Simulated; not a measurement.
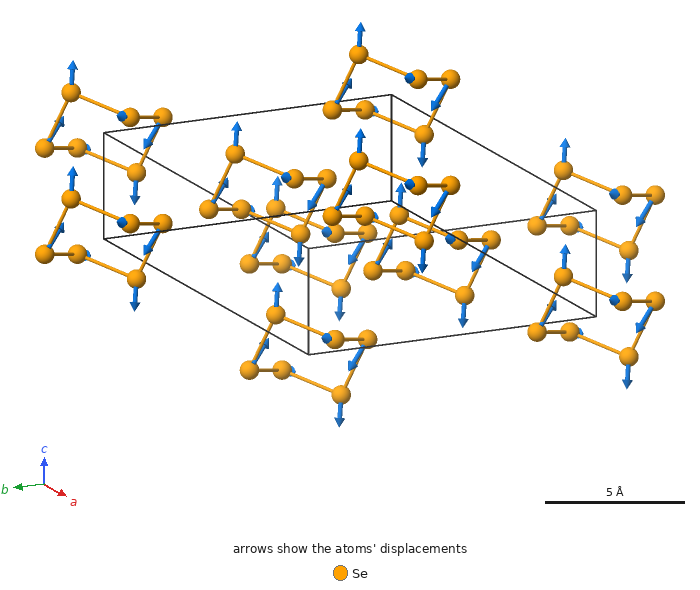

The lowest optical mode of crystalline Se, space group R-3 (No. 148), at the zone centre. Displacements are drawn as blue arrows; their common scale and sign are arbitrary. A ball-and-stick model of the conventional cell (3 times the calculation's cell), seen from a free direction. Lengths and directions refer to the drawn axes.

These are results of an electronic-structure code, DFT PBEsol, scalar-relativistic, plane waves, PAW, not measurements.

Input
```yaml
crystal:
  lattice:
    - [5.3514623836, 3.0896682477, 1.5222232904]
    - [-5.3514623836, 3.0896682477, 1.5222232904]
    - [0.0, -6.1793364955, 1.5222232902]
  atoms:
    - { symbol: Se, position: [0.3025245761, 0.1671748822, 0.9090848799] }
    - { symbol: Se, position: [0.9090848799, 0.3025245761, 0.1671748822] }
    - { symbol: Se, position: [0.1671748822, 0.9090848799, 0.3025245761] }
    - { symbol: Se, position: [0.6974754239, 0.8328251178, 0.0909151201] }
    - { symbol: Se, position: [0.0909151201, 0.6974754239, 0.8328251178] }
    - { symbol: Se, position: [0.8328251178, 0.0909151201, 0.6974754239] }
basis:
  ecutwfc: 420
kpoints:
  mp_grid: { grid: [6, 6, 6] }
hamiltonian:
  xc: pbesol
scf:
  occupations: { method: gaussian, width: 0.05 }
output:
  eigenvalues: true
phonons:
  method: fd
  supercell: [1, 1, 1]
  amplitude: 0.02
  eigenvectors: true
  dielectric: false
```

Run as
```bash
dft run input.yaml --threads 2 --pin off --max-ram 5120MiB --backend cpu --events-out ev --progress --plain --runs-dir out
```

Frequencies are those without the non-analytic (LO–TO) term.

Is this crystal at a minimum with respect to the drawn distortion?

Answer. Yes: this softest mode has a real frequency, and so have all others here. That speaks for this wave vector alone: the rest of the zone isn't judged here. This is the E_g mode (doubly degenerate; one member of the set is drawn) at 90 cm⁻¹, the lowest optical level, Raman-active by symmetry. Atoms of one kind move against one another, with no net shift of their sublattice; it mainly bends the Se–Se bonds.

Run time: the PBEsol phonon run behind this needed 3.4 min of wall time on 2 threads of Arm Neoverse V2, with a peak memory of 1 GiB. The host was shared with other jobs. The program was a development build.
